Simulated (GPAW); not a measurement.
# Ge (P6_3mc) in GPAW: notebook

The runs below take Ge through band structure, equation of state, with LDA.

Everything below comes from runs of GPAW 26.7.0. Logs are shortened: lines on timing, memory, paths and dates and some standing lists are left out, and cuts for length are marked. The log counts tension as positive stress, the text compression.

### 1 The structure

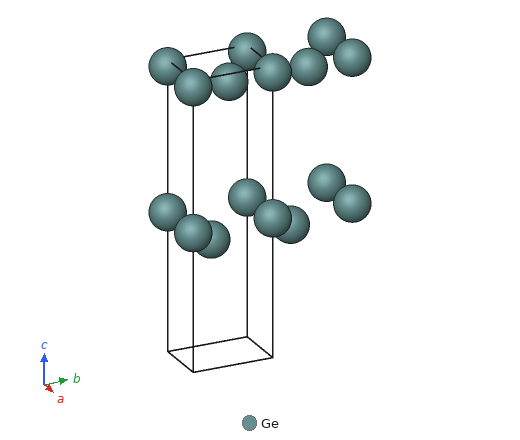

The structure, seen slightly off an axis (germanium teal).

This isn't the form of Ge at room conditions, which is diamond.

### 2 Band structure, LDA

File run.py:

```python
from ase import Atoms
from ase.dft.bandgap import bandgap
from ase.io import write
from ase.units import GPa
from gpaw import GPAW, PW

atoms = Atoms(['Ge', 'Ge', 'Ge', 'Ge'],
              cell=[[4.0504045371, 0.0, 0.0],
                    [-2.0252022685, 3.5077532247, 0.0],
                    [0.0, 0.0, 10.993359]],
              scaled_positions=[[0.6666666667, 0.3333333333, 0.414848],
                                [0.3333333333, 0.6666666667, 0.914848],
                                [0.0, 0.0, 0.477452],
                                [0.0, 0.0, 0.977452]],
              pbc=True)

calc = GPAW(mode=PW(600),
            xc='LDA',
            kpts={'size': (6, 6, 2), 'gamma': True},
            occupations={'name': 'fermi-dirac', 'width': 0.05},
            nbands=18,
            convergence={'density': 1e-05, 'energy': 1e-05},
            maxiter=150,
            txt='gpaw.txt')
atoms.calc = calc
energy = atoms.get_potential_energy()
forces = atoms.get_forces()
stress = atoms.get_stress()
calc.write('gs.gpw')
write('result.traj', atoms)
print(f'Energy: {energy:.6f} eV')
print('Forces (eV/A):')
print(forces.round(4))
print('Stress (GPa):', (stress / GPa).round(3))
print('Fermi level:', round(calc.get_fermi_level(), 4), 'eV')
print(f'Gap: {bandgap(calc)[0]:.4f} eV, direct: {bandgap(calc, direct=True)[0]:.4f} eV')

path = atoms.cell.bandpath('GMKGALHA,LM,KH', npoints=100, eps=1e-4)
bs_calc = calc.fixed_density(kpts=path, symmetry='off', nbands=40,
                             convergence={'bands': 'CBM+6.0', 'eigenstates': 1e-6}, txt='bands.txt')
bs = bs_calc.band_structure()
bs.write('bs.json')
print(f'Gap on the path: {bandgap(bs_calc)[0]:.4f} eV')
```

Potentials or basis: the program's PAW data sets (release 1.2.1) made for this functional, pw.

On the command line:

```bash
OMP_NUM_THREADS=1 python run.py
```

gpaw.txt:

```text
__  _  _
 | _ |_)|_||  |
 |__||  | ||/\| - 26.7.0

Input parameters:
  mode=PW(ecut=600.0),
  convergence={'density': 1e-05, 'energy': 1e-05},
  kpts=MonkhorstPack(size=(6, 6, 2), gamma=True),
  maxiter=150,
  nbands=18,
  occupations=Occupations(name='fermi-dirac', width=0.05),
  xc=XC(name='LDA')

Diagonalizing LCAO Hamiltonian
Converting LCAO to pw mode

       GeGe

       Ge    Ge

Atoms  # Å, Bohr magnetons
|   | symbol |         x |        y |         z |    initial magnetic moments |
|---|--------|-----------|----------|-----------|-----------------------------|
| 0 |     Ge |  2.025202 | 1.169251 |  4.560573 | ( 0.0000,  0.0000,  0.0000) |
| 1 |     Ge | -0.000000 | 2.338502 | 10.057252 | ( 0.0000,  0.0000,  0.0000) |
| 2 |     Ge |  0.000000 | 0.000000 |  5.248801 | ( 0.0000,  0.0000,  0.0000) |
| 3 |     Ge |  0.000000 | 0.000000 | 10.745481 | ( 0.0000,  0.0000,  0.0000) |

Unit cell  # Å
| periodic |         x |        y |         z |   lengths |     angles |
|----------|-----------|----------|-----------|-----------|------------|
|      yes |  4.050405 | 0.000000 |  0.000000 |  4.050405 |  90.000000 |
|      yes | -2.025202 | 3.507753 |  0.000000 |  4.050405 |  90.000000 |
|      yes |  0.000000 | 0.000000 | 10.993359 | 10.993359 | 120.000000 |

Number of symmetries: 6
Symmetry operations  # r_c * U_cc + t_c -> r_c
|   | kind |            matrix            |
|---|------|------------------------------|
| 0 |  σ   |  1, 1, 0,  0,-1, 0,  0, 0, 1 |
| 1 |  E   |  1, 0, 0,  0, 1, 0,  0, 0, 1 |
| 2 |  C3  |  0, 1, 0, -1,-1, 0,  0, 0, 1 |
| 3 |  σ   |  0,-1, 0, -1, 0, 0,  0, 0, 1 |
| 4 |  σ   | -1, 0, 0,  1, 1, 0,  0, 0, 1 |
| 5 |  C3  | -1,-1, 0,  1, 0, 0,  0, 0, 1 |

BZ-sampling:
  Number of BZ points: 72
  Number of IBZ points: 14

  Monkhorst-Pack size: [6, 6, 2]
  Monkhorst-Pack shift: [0.08333333333333333, 0.08333333333333333, 0.25]

K-points  # in reciprocal-cell coordinates
|     |                                coordinates |     weight |
|-----|--------------------------------------------|------------|
|   0 | (  0.00000000,   0.00000000,   0.00000000) | 0.01388889 |
|   1 | (  0.00000000,   0.00000000,   0.50000000) | 0.01388889 |
|   2 | (  0.16666667,   0.00000000,   0.00000000) | 0.08333333 |
|   3 | (  0.16666667,   0.00000000,   0.50000000) | 0.08333333 |
|   4 | (  0.33333333,  -0.16666667,   0.00000000) | 0.08333333 |
|   5 | (  0.33333333,  -0.16666667,   0.50000000) | 0.08333333 |
|   6 | (  0.33333333,   0.00000000,   0.00000000) | 0.08333333 |
|   7 | (  0.33333333,   0.00000000,   0.50000000) | 0.08333333 |
|   8 | (  0.33333333,   0.33333333,   0.00000000) | 0.02777778 |
|   9 | (  0.33333333,   0.33333333,   0.50000000) | 0.02777778 |
| ... |                                            |            |
|  13 | (  0.50000000,   0.50000000,   0.50000000) | 0.04166667 |

Plane wave coefficients: 5232
Cutoff: 600.0 eV

Spin-components: 1 (collinear spins)
Bands:           18
Projectors:      20
Spin-degeneracy: 2
Datatype:        complex128

Parallelization:
  kpt:    1
  domain: 1
  band:   1

Density:
  Valence electrons: 16.0
  Components: 1
  Grid points: [24 24 63]
  Charge: 0.0  # |e|

Potential:
  Grid points: [24 24 63]

species:
  Ge:
    name:    Germanium
    Z:       32.0
    valence: 4
    core:    28
    charge:  0.0  # [|e|]
    compensation charges:
      type: gauss
      rc: 0.32  # [Å]
      lmax: 2
    cutoffs:
      filter: 1.77  # [Å]
      core: 3.42  # [Å]
    projectors
    | kind |    occ | energy [eV] | rcut [Å] |
    |------|--------|-------------|----------|
    |   4s |  2.000 |     -11.940 |    1.005 |
    |   4p |  2.000 |      -4.047 |    1.005 |
    |    s |        |      15.272 |    1.005 |
    |    p |        |      23.164 |    1.005 |
    |    d |        |       0.000 |    1.005 |

    Using partial waves for Ge as LCAO basis

Reference energy: -228071.270857  # eV

eigensolver:
  PPCG
  Converge bands: occupied
  niter=2

density mixing:
  MSR1-Mixer
  Pratt-step length: 0.05
  Maximum mixing coefficient: 0.75
  Old densities: 10
  SVD Regularization: 0.005
  Good broyden scale: 1.0
  Trust region scale: 1.0
  Backstep threshold: 4.0
  History deletion threshold: 6.0
  Fourier metric: weight=20.0, sigma=0.015

occupation numbers:
  Fermi-Dirac:
    width: 0.0500  # eV

poisson solver:
  ecut: 4800.0  # eV

xc functional:
  name: None

convergence criteria:
- Maximum integral of absolute [dens]ity change: 1e-05 electrons / valence electron
- Maximum [total energy] change in last 3 cyles: 1e-05 eV / valence electron
- Maximum integral of absolute [eigenst]ate change: 4e-08 eV^2 / valence electron
maximum number of iterations: 150

SCF iterations
|iter     | |      energy | eigst |  dens |
|---------|-|-------------|-------|-------|
|iter:   1| |  -18.432766 | -0.25 |       |
|iter:   2| |  -18.415260 | -2.13 | -0.96 |
|iter:   3| |  -18.218867 | -2.21 | -0.99 |
|iter:   4| |  -18.217143 | -3.41 | -1.69 |
|iter:   5| |  -18.217488 | -4.62 | -2.20 |
|iter:   6| |  -18.217564 | -5.53 | -2.95 |
|iter:   7| |  -18.217503c| -6.25 | -3.04 |
|iter:   8| |  -18.217497c| -7.16 | -3.47 |
|iter:   9| |  -18.217496c| -7.91c| -3.86 |
|iter:  10| |  -18.217497c| -8.26c| -4.29 |
|iter:  11| |  -18.217497c| -8.82c| -4.75 |
|iter:  12| |  -18.217497c| -9.66c| -5.72c|

Converged in 12 steps
Energy contributions relative to reference atoms: (reference = -228071.270857)

Energy contributions:
  Kinetic:          34.914380
  Coulomb:         -33.652686
  Zero:              0.002226
  External:          0.000000
  Xc:              -19.475412
  Entropy:          -0.012006
  Spinorbit:         0.000000
  ----------------------------
  Free energy:     -18.223500
  Extrapolated:    -18.217497

dipole moment: (-13.310705, -23.054817, 29.386849)  # |e|*Ang

Fermi level: 1.114
Eigenvalues  # (at kpt = [0.000, 0.000, 0.000])
| band index |      eig [eV] | occ [0-2] |
|------------|---------------|-----------|
|          0 |       -10.160 |     2.000 |
|          1 |       -10.129 |     2.000 |
|          2 |        -2.657 |     2.000 |
|          3 |        -2.199 |     2.000 |
|          4 |         0.651 |     2.000 |
|          5 |         0.651 |     2.000 |
[... 8 lines left out ...]
|         14 |         4.978 |     0.000 |
|         15 |         4.978 |     0.000 |
|        ... |               |           |
|         17 |         7.572 |     0.000 |

No gap
No difference between direct/indirect transitions

Forces  # eV/Ang
|        x |        y |        z |
|----------|----------|----------|
|  0.00000 | -0.00000 |  0.23048 |  # Ge   0
|  0.00000 |  0.00000 |  0.23047 |  # Ge   1
| -0.00000 |  0.00000 | -0.23049 |  # Ge   2
|  0.00000 |  0.00000 | -0.23049 |  # Ge   3

Stress tensor  # eV/Ang^3
|         x |         y |        z |
|-----------|-----------|----------|
|  0.019180 | -0.000000 | 0.000000 |
| -0.000000 |  0.019180 | 0.000000 |
|  0.000000 |  0.000000 | 0.006223 |

# Writing to gs.gpw (mode='')
```

Run time: 2.7 min. Hardware: 1 thread of Arm Neoverse V2, shared host; peak memory 0.67 GiB.

Results:

```
Free energy             : -18.2235 eV
Pressure                : -2.4 GPa
Largest force           : 0.230 eV/Å
Band gap along the path : none (metal or under the smearing width)
```

Forces in eV/Å, atoms in the order of the input:
```
Ge   0.000  0.000  0.230
Ge   0.000  0.000  0.230
Ge   0.000  0.000 -0.230
Ge   0.000  0.000 -0.230
```

Levels at the corners of the path, in eV from the Fermi level:
```
point  band 6  band 7  band 8  band 9  band 10  band 11
    Γ   -0.46   -0.45   -0.45    0.24     0.45     1.54
    M   -1.95   -1.26   -1.08    0.58     0.82     1.50
    K   -3.69   -0.21    0.00    0.00     0.24     4.37
    Γ   -0.46   -0.45   -0.45    0.24     0.45     1.54
    A   -0.46   -0.46   -0.46    0.30     0.30     2.54
    L   -1.97   -1.16   -1.16    0.65     0.65     1.55
    H   -3.70    0.00    0.00    0.01     0.01     4.18
    A   -0.46   -0.46   -0.46    0.30     0.30     2.54
    L   -1.97   -1.16   -1.16    0.65     0.65     1.55
    M   -1.95   -1.26   -1.08    0.58     0.82     1.50
    K   -3.69   -0.21    0.00    0.00     0.24     4.37
    H   -3.70    0.00    0.00    0.01     0.01     4.18
```

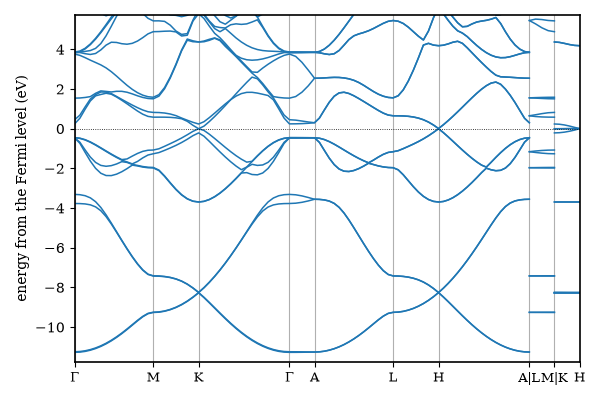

Bands along the path.

### 3 Equation of state, LDA

File run.py:

```python
from ase import Atoms
from ase.eos import EquationOfState
from ase.io import Trajectory
from ase.units import GPa
from gpaw import GPAW, PW

atoms = Atoms(['Ge', 'Ge', 'Ge', 'Ge'],
              cell=[[4.0504045371, 0.0, 0.0],
                    [-2.0252022685, 3.5077532247, 0.0],
                    [0.0, 0.0, 10.993359]],
              scaled_positions=[[0.6666666667, 0.3333333333, 0.414848],
                                [0.3333333333, 0.6666666667, 0.914848],
                                [0.0, 0.0, 0.477452],
                                [0.0, 0.0, 0.977452]],
              pbc=True)

traj = Trajectory('eos.traj', 'w')
volumes, energies = [], []
for x in [0.94, 0.96, 0.98, 1.0, 1.02, 1.04, 1.06]:
    a = atoms.copy()
    a.set_cell(atoms.cell * x**(1 / 3), scale_atoms=True)
    calc = GPAW(mode=PW(600),
                xc='LDA',
                kpts={'size': (6, 6, 2), 'gamma': True},
                occupations={'name': 'fermi-dirac', 'width': 0.05},
                nbands=18,
                convergence={'density': 1e-05, 'energy': 1e-05},
                maxiter=150,
                txt=f'eos-{x:.2f}.txt')
    a.calc = calc
    energies.append(a.get_potential_energy(force_consistent=True))
    volumes.append(a.get_volume())
    p = -a.get_stress()[:3].mean() / GPa
    calc.write(f'eos-{x:.2f}.gpw')
    traj.write(a)
    print(f'{x:.2f} {volumes[-1]:10.4f} A^3 {energies[-1]:14.6f} eV {p:9.3f} GPa', flush=True)

v0, e0, B = EquationOfState(volumes, energies, eos='birchmurnaghan').fit()
print(f'V0 = {v0:.4f} A^3, E0 = {e0:.6f} eV, B0 = {B / GPa:.2f} GPa')
```

Potentials or basis: the program's PAW data sets (release 1.2.1) made for this functional, pw.

On the command line:

```bash
OMP_NUM_THREADS=1 python run.py
```

The program printed:

```text
__  _  _
 | _ |_)|_||  |
 |__||  | ||/\| - 26.7.0

Input parameters:
  mode=PW(ecut=600.0),
  convergence={'density': 1e-05, 'energy': 1e-05},
  kpts=MonkhorstPack(size=(6, 6, 2), gamma=True),
  maxiter=150,
  nbands=18,
  occupations=Occupations(name='fermi-dirac', width=0.05),
  xc=XC(name='LDA')

Diagonalizing LCAO Hamiltonian
Converting LCAO to pw mode

         Ge
       Ge

       Ge    Ge

Atoms  # Å, Bohr magnetons
|   | symbol |         x |        y |         z |    initial magnetic moments |
|---|--------|-----------|----------|-----------|-----------------------------|
| 0 |     Ge |  1.997831 | 1.153448 |  4.498936 | ( 0.0000,  0.0000,  0.0000) |
| 1 |     Ge | -0.000000 | 2.306897 |  9.921327 | ( 0.0000,  0.0000,  0.0000) |
| 2 |     Ge |  0.000000 | 0.000000 |  5.177863 | ( 0.0000,  0.0000,  0.0000) |
| 3 |     Ge |  0.000000 | 0.000000 | 10.600254 | ( 0.0000,  0.0000,  0.0000) |

Unit cell  # Å
| periodic |         x |        y |         z |   lengths |     angles |
|----------|-----------|----------|-----------|-----------|------------|
|      yes |  3.995663 | 0.000000 |  0.000000 |  3.995663 |  90.000000 |
|      yes | -1.997831 | 3.460345 |  0.000000 |  3.995663 |  90.000000 |
|      yes |  0.000000 | 0.000000 | 10.844782 | 10.844782 | 120.000000 |

Number of symmetries: 6
Symmetry operations  # r_c * U_cc + t_c -> r_c
|   | kind |            matrix            |
|---|------|------------------------------|
| 0 |  σ   |  1, 1, 0,  0,-1, 0,  0, 0, 1 |
| 1 |  E   |  1, 0, 0,  0, 1, 0,  0, 0, 1 |
| 2 |  C3  |  0, 1, 0, -1,-1, 0,  0, 0, 1 |
| 3 |  σ   |  0,-1, 0, -1, 0, 0,  0, 0, 1 |
| 4 |  σ   | -1, 0, 0,  1, 1, 0,  0, 0, 1 |
| 5 |  C3  | -1,-1, 0,  1, 0, 0,  0, 0, 1 |

BZ-sampling:
  Number of BZ points: 72
  Number of IBZ points: 14

  Monkhorst-Pack size: [6, 6, 2]
  Monkhorst-Pack shift: [0.08333333333333333, 0.08333333333333333, 0.25]

K-points  # in reciprocal-cell coordinates
|     |                                coordinates |     weight |
|-----|--------------------------------------------|------------|
|   0 | (  0.00000000,   0.00000000,   0.00000000) | 0.01388889 |
|   1 | (  0.00000000,   0.00000000,   0.50000000) | 0.01388889 |
|   2 | (  0.16666667,   0.00000000,   0.00000000) | 0.08333333 |
|   3 | (  0.16666667,   0.00000000,   0.50000000) | 0.08333333 |
|   4 | (  0.33333333,  -0.16666667,   0.00000000) | 0.08333333 |
|   5 | (  0.33333333,  -0.16666667,   0.50000000) | 0.08333333 |
|   6 | (  0.33333333,   0.00000000,   0.00000000) | 0.08333333 |
|   7 | (  0.33333333,   0.00000000,   0.50000000) | 0.08333333 |
|   8 | (  0.33333333,   0.33333333,   0.00000000) | 0.02777778 |
|   9 | (  0.33333333,   0.33333333,   0.50000000) | 0.02777778 |
| ... |                                            |            |
|  13 | (  0.50000000,   0.50000000,   0.50000000) | 0.04166667 |

Plane wave coefficients: 5040
Cutoff: 600.0 eV

Spin-components: 1 (collinear spins)
Bands:           18
Projectors:      20
Spin-degeneracy: 2
Datatype:        complex128

Parallelization:
  kpt:    1
  domain: 1
  band:   1

Density:
  Valence electrons: 16.0
  Components: 1
  Grid points: [24 24 63]
  Charge: 0.0  # |e|

Potential:
  Grid points: [24 24 63]

species:
  Ge:
    name:    Germanium
    Z:       32.0
    valence: 4
    core:    28
    charge:  0.0  # [|e|]
    compensation charges:
      type: gauss
      rc: 0.32  # [Å]
      lmax: 2
    cutoffs:
      filter: 1.77  # [Å]
      core: 3.42  # [Å]
    projectors
    | kind |    occ | energy [eV] | rcut [Å] |
    |------|--------|-------------|----------|
    |   4s |  2.000 |     -11.940 |    1.005 |
    |   4p |  2.000 |      -4.047 |    1.005 |
    |    s |        |      15.272 |    1.005 |
    |    p |        |      23.164 |    1.005 |
    |    d |        |       0.000 |    1.005 |

    Using partial waves for Ge as LCAO basis

Reference energy: -228071.270857  # eV

eigensolver:
  PPCG
  Converge bands: occupied
  niter=2

density mixing:
  MSR1-Mixer
  Pratt-step length: 0.05
  Maximum mixing coefficient: 0.75
  Old densities: 10
  SVD Regularization: 0.005
  Good broyden scale: 1.0
  Trust region scale: 1.0
  Backstep threshold: 4.0
  History deletion threshold: 6.0
  Fourier metric: weight=20.0, sigma=0.015

occupation numbers:
  Fermi-Dirac:
    width: 0.0500  # eV

poisson solver:
  ecut: 4800.0  # eV

xc functional:
  name: None

convergence criteria:
- Maximum integral of absolute [dens]ity change: 1e-05 electrons / valence electron
- Maximum [total energy] change in last 3 cyles: 1e-05 eV / valence electron
- Maximum integral of absolute [eigenst]ate change: 4e-08 eV^2 / valence electron
maximum number of iterations: 150

SCF iterations
|iter     | |      energy | eigst |  dens |
|---------|-|-------------|-------|-------|
|iter:   1| |  -18.523390 | -0.21 |       |
|iter:   2| |  -18.503579 | -2.12 | -0.95 |
|iter:   3| |  -18.290294 | -2.15 | -0.98 |
|iter:   4| |  -18.288853 | -3.37 | -1.68 |
|iter:   5| |  -18.289282 | -4.57 | -2.17 |
|iter:   6| |  -18.289455 | -5.50 | -2.82 |
|iter:   7| |  -18.289227 | -6.12 | -2.73 |
|iter:   8| |  -18.289219 | -6.70 | -3.31 |
|iter:   9| |  -18.289218c| -7.59c| -3.77 |
|iter:  10| |  -18.289218c| -8.14c| -4.24 |
|iter:  11| |  -18.289218c| -8.83c| -4.78 |
|iter:  12| |  -18.289218c| -9.62c| -5.77c|

Converged in 12 steps
Energy contributions relative to reference atoms: (reference = -228071.270857)

Energy contributions:
  Kinetic:          42.491917
  Coulomb:         -39.974729
  Zero:              0.004414
  External:          0.000000
  Xc:              -20.804914
  Entropy:          -0.011812
  Spinorbit:         0.000000
  ----------------------------
  Free energy:     -18.295124
  Extrapolated:    -18.289218

dipole moment: (-13.127125, -22.736848, 29.258074)  # |e|*Ang

Fermi level: 1.344
Eigenvalues  # (at kpt = [0.000, 0.000, 0.000])
| band index |      eig [eV] | occ [0-2] |
|------------|---------------|-----------|
|          0 |       -10.126 |     2.000 |
|          1 |       -10.092 |     2.000 |
|          2 |        -2.463 |     2.000 |
|          3 |        -1.937 |     2.000 |
|          4 |         0.908 |     2.000 |
|          5 |         0.908 |     2.000 |
[... 8 lines left out ...]
|         14 |         5.310 |     0.000 |
|         15 |         5.310 |     0.000 |
|        ... |               |           |
|         17 |         8.058 |     0.000 |

No gap
No difference between direct/indirect transitions

Stress tensor  # eV/Ang^3
|         x |         y |         z |
|-----------|-----------|-----------|
|  0.009060 | -0.000000 |  0.000000 |
| -0.000000 |  0.009060 | -0.000000 |
|  0.000000 | -0.000000 |  0.005795 |

# Writing to eos-0.96.gpw (mode='')
```

Run time: 2.4 min. Hardware: 1 thread of Arm Neoverse V2, shared host; peak memory 0.36 GiB.

What came out:

```
Equilibrium volume                        : 36.15 Å³/atom (rough: see the caveat)
Bulk modulus at fixed shape and positions : 39 GPa (rough)
```

Energy against volume, from the lowest point:
| volume (Å³/atom) | energy (meV/atom) |
| --- | --- |
| 36.705 | 0.00 |
| 37.486 | 4.55 |
| 38.267 | 12.16 |
| 39.048 | 22.45 |
| 39.829 | 35.09 |
| 40.610 | 49.66 |
| 41.391 | 65.74 |

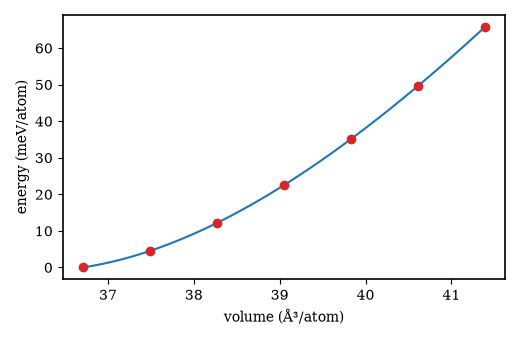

Energy against volume with the fitted curve.

Caveat: the fit and the pressures disagree, or the minimum lies at the end of the range; the cell was scaled at fixed shape and fractional positions, which overstates the stiffness of a crystal with free parameters, most of all of layers and chains.
